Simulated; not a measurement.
## Energy of FeCo along an even scaling of the cell

System: FeCo (Pm-3m, 2 atoms in the cell).
Method: DFT PBE, scalar-relativistic, plane waves, PAW, spin-polarised.

The 7 runs differ only in the geometry, by an even scaling of the cell at fixed fractional positions. The structure derives from an entry of the Crystallography Open Database.

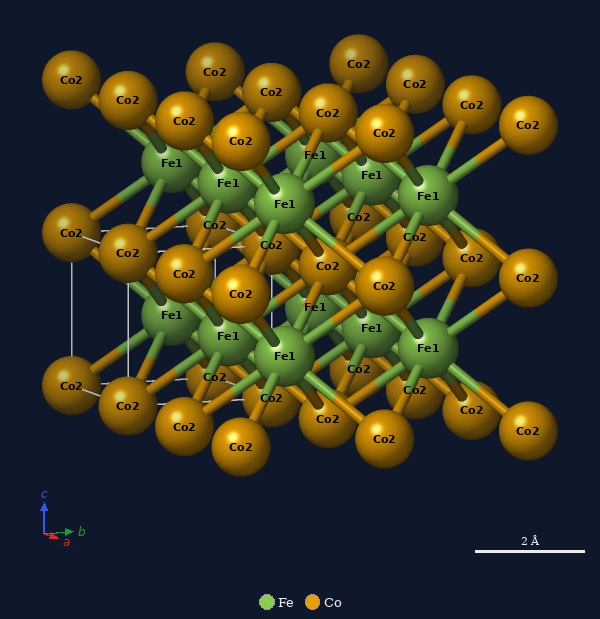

Figure 1. The structure of run 4 (ball-and-stick view of the cell of the calculation, repeated 3 × 2 × 2, seen slightly off an axis; atoms are numbered from 1 in the order of the input).

### Input of run 4
```yaml
crystal:
  lattice:
    - [2.857, 0.0, 0.0]
    - [0.0, 2.857, 0.0]
    - [0.0, 0.0, 2.857]
  atoms:
    - { symbol: Fe, position: [0.5, 0.5, 0.5], spin: 3.09 }
    - { symbol: Co, position: [0.0, 0.0, 0.0], spin: 2.02 }
basis:
  ecutwfc: 420
kpoints:
  mp_grid: { grid: [14, 14, 14] }
hamiltonian:
  xc: pbe
scf:
  occupations: { method: gaussian, width: 0.1 }
output:
  forces: true
  stress: true
  eigenvalues: true
  populations: true
magnetization:
  spin_polarized: true
```

Command:
```bash
dft run input.yaml --threads 1 --pin off --max-ram 2560MiB --backend cpu --events-out ev --progress --plain --runs-dir out
```

Run 2 differs from it as follows:
```diff
-    - [2.857, 0.0, 0.0]
-    - [0.0, 2.857, 0.0]
-    - [0.0, 0.0, 2.857]
+    - [2.7868028155, 0.0, 0.0]
+    - [0.0, 2.7868028155, 0.0]
+    - [0.0, 0.0, 2.7868028155]
```

### Results, with one run withheld

| run | volume per atom (Å³) | free energy per atom, from the lowest run given (meV) | pressure (GPa) |
| --- | --- | --- | --- |
| 1 | 10.476 | 66.89 | 22.57 |
| 2 | 10.822 | ? | ? |
| 3 | 11.167 | 5.74 | 6.55 |
| 4 | 11.660 | 0.00 | −2.45 |
| 5 | 11.858 | 4.92 | −5.45 |
| 6 | 12.203 | 21.65 | −9.91 |
| 7 | 12.663 | 57.20 | −14.63 |

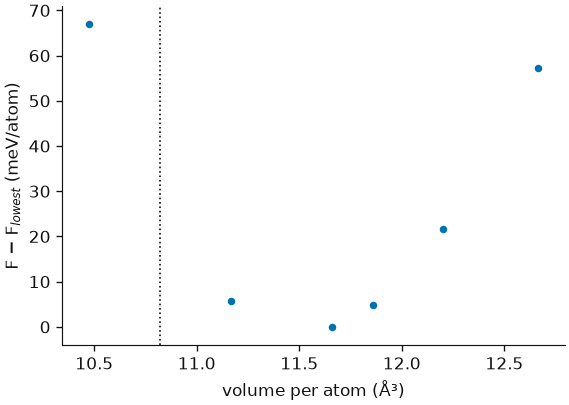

Figure 2. Free energy per atom of the runs given; the dotted line marks run 2.

What should run 2 give?

A cubic polynomial in V^(−2/3) (the Birch–Murnaghan form), fitted to the 6 runs given, misses them by at most 0.13 meV per atom. With x = V^(−2/3) − 0.19476 Å⁻², it reads F = −0.23223 − 1122.3 x + 4.0596e+05 x² + 7.7507e+05 x³ (meV per atom). At run 2 it gives 27.31 meV per atom, and the run itself gives 27.75. The slope of the fit gives a pressure −dF/dV of 13.95 GPa there, and the run prints 14.01 GPa. The two needn't agree exactly: the fit is approximate, and the printed stress carries an error of its own. The fit has its minimum at 11.512 Å³ per atom, where V d²F/dV² gives 195 GPa: the bulk modulus at this level, since symmetry fixes the shape and the positions.

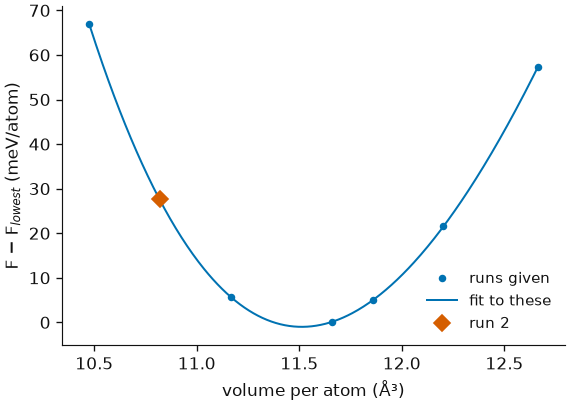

Figure 3. The fit and the withheld run.

### Output, shortened to warnings, some set-up lines, iterations and results (run 2)
```
Basis set: ecut = 420 eV, 437 PW (Γ), exchange–correlation on 40×40×40 points (8 copies of the dense FFT grid, shifted against one another)
Symmetry: 48 space group operations
k-points: 120 of 2744
Initial density: superposition of atomic densities (chi_scale 0.1, normalization cell)
[...]
SCF iter   1: F=—  HF=-9606.301753 eV  |F-HF|=—  |Δ(HF+E_count)|=         —  Δρ=9.26e-2 (↑5.61e-2 ↓9.26e-2)  dr2=2.54e0  dr2_m=2.12e-1  M=4.612 μB ∫|m|=4.685 μB  β_m=0.30  …
SCF iter   2: F=—  HF=-9605.536057 eV  |F-HF|=—  |Δ(HF+E_count)|=   7.66e-1  Δρ=4.21e-2 (↑1.61e-2 ↓4.21e-2)  dr2=2.70e-1  dr2_m=1.12e-1  M=4.634 μB ∫|m|=4.741 μB  β_m=0.37  …
SCF iter   3: F=—  HF=-9606.105151 eV  |F-HF|=—  |Δ(HF+E_count)|=   5.69e-1  Δρ=1.70e-2 (↑1.70e-2 ↓1.64e-2)  dr2=3.68e-2  dr2_m=3.71e-2  M=4.571 μB ∫|m|=4.727 μB  β_m=0.47  …
SCF iter   4: F=—  HF=-9606.472163 eV  |F-HF|=—  |Δ(HF+E_count)|=   3.67e-1  Δρ=2.50e-2 (↑1.72e-2 ↓2.50e-2)  dr2=2.33e-1  dr2_m=1.37e-2  M=4.532 μB ∫|m|=4.709 μB  β_m=0.39  …
SCF iter   5: F=—  HF=-9606.619865 eV  |F-HF|=—  |Δ(HF+E_count)|=   1.48e-1  Δρ=8.01e-3 (↑8.01e-3 ↓7.22e-3)  dr2=2.12e-2  dr2_m=4.12e-3  M=4.514 μB ∫|m|=4.712 μB  β_m=0.70  …
SCF iter   6: F=—  HF=-9606.714710 eV  |F-HF|=—  |Δ(HF+E_count)|=   9.48e-2  Δρ=2.38e-3 (↑2.38e-3 ↓1.95e-3)  dr2=5.81e-5  dr2_m=8.86e-4  M=4.470 μB ∫|m|=4.697 μB  β_m=0.63  …
SCF iter   7: F=—  HF=-9606.714732 eV  |F-HF|=—  |Δ(HF+E_count)|=   2.21e-5  Δρ=1.37e-3 (↑1.37e-3 ↓8.66e-4)  dr2=3.07e-5  dr2_m=2.31e-4  M=4.470 μB ∫|m|=4.696 μB  β_m=0.81  …
SCF iter   8: F=—  HF=-9606.715034 eV  |F-HF|=—  |Δ(HF+E_count)|=   3.02e-4  Δρ=1.72e-4 (↑9.18e-5 ↓1.72e-4)  dr2=6.02e-6  dr2_m=2.05e-6  M=4.465 μB ∫|m|=4.694 μB  β_m=0.88  …
SCF iter   9: F=—  HF=-9606.715035 eV  |F-HF|=—  |Δ(HF+E_count)|=   7.56e-7  Δρ=5.76e-5 (↑1.71e-5 ↓5.76e-5)  dr2=3.86e-7  dr2_m=1.98e-7  M=4.465 μB ∫|m|=4.694 μB  β_m=0.94  …
SCF iter  10: F=—  HF=-9606.715035 eV  |F-HF|=—  |Δ(HF+E_count)|=   9.58e-9  Δρ=7.27e-6 (↑4.22e-6 ↓7.27e-6)  dr2=1.25e-8  dr2_m=2.28e-9  M=4.465 μB ∫|m|=4.694 μB  β_m=0.88  …
SCF iter  11: F=-9606.715035 eV  HF=-9606.715035 eV  |F-HF|=1.49e-9  |Δ(HF+E_count)|=   1.64e-9  Δρ=1.87e-6 (↑1.87e-6 ↓1.66e-6)  dr2=1.67e-9  dr2_m=1.50e-10  M=4.465 μB …
SCF 1 converged in 11 iterations: F = -9606.715035 eV  dr2 = 1.67e-9
SCF converged after 11 iterations
Magnetization: 4.4647 μB (18.7323 up, 14.2677 down)
Absolute magnetization: 4.6945 μB (∫|ρ↑−ρ↓|, with the PAW one-centre terms)
Spin contamination: 0.0708 ħ² per cell (⟨S²⟩ above its minimum at these occupations)
Per-site moments (μB) at R_I (Å): [(2.7328453907229044, 0.9955448388439119), (1.8140241946821203, 0.9955448388439119)]
Free energy (F): -9606.715035 eV
Harris-Foulkes:  -9606.715035 eV  (|F-HF|=1.49e-9)
Internal energy: -9606.706895 eV  (E = F + TS)
E sigma→0 (E₀):  -9606.710965 eV
Entropy (-TS):   -0.008139 eV (-4.070 meV/atom)
Fermi energy:    19.737340 eV
--- Per-component energies (eV) ---
  E_band       = -437.816324
  E_kinetic    = 804.675463
  E_local      = -4836.595235  (includes V_loc(G=0)·N_el)
  E_nonlocal   = 673.895228
  E_hartree    = 2033.195163
  E_xc         = -277.484430
  E_vxc        = -357.791357  (∫ρ·V_xc dr)
  E_paw        = -2882.314059  (= ΣΔE_a)
  E_vpaw       = -788.393953  (= ΣTr[D̂ρ^β])
  E_aug_tail   = 0.000873  (compensation charges beyond the density's cutoff)
  E_ewald      = -5122.079899
  E_smearing   = -0.008139  (= −TS)
  E_closure    = -0.000000  (closes the sum)
  Σ components = -9606.715035   (vs F -9606.715035, Δ=0.00e0)
--- Forces (eV/Å), atoms counted from 1 ---
  atom   1  Fe     0.00000000    -0.00000000    -0.00000000
  atom   2  Co    -0.00000000    -0.00000000    -0.00000000
  max |Σ_I F_I| component: 1.70e-29 eV/Å
--- Stress (GPa, compression-positive) ---
       14.011650       0.000000       0.000000
        0.000000      14.011650       0.000000
        0.000000       0.000000      14.011650
  P = ⅓ Tr σ = 14.0116 GPa (140.116 kbar)
--- Löwdin populations: 2 sites ---
  site symbol       q [e]    m [muB]
     0     Fe     15.7595     2.7960
     1     Co     16.7649     1.8061
  spilling = 0.014411 (of n_electrons = 33.000000)
```

Run times: 7 timed runs behind this (PBE single point; inputs of 2 atoms) took 12 to 13 s of wall time each (median 12 s), on one thread of Arm Neoverse V1. The hosts were shared, so the times are rough. The program was a development build.
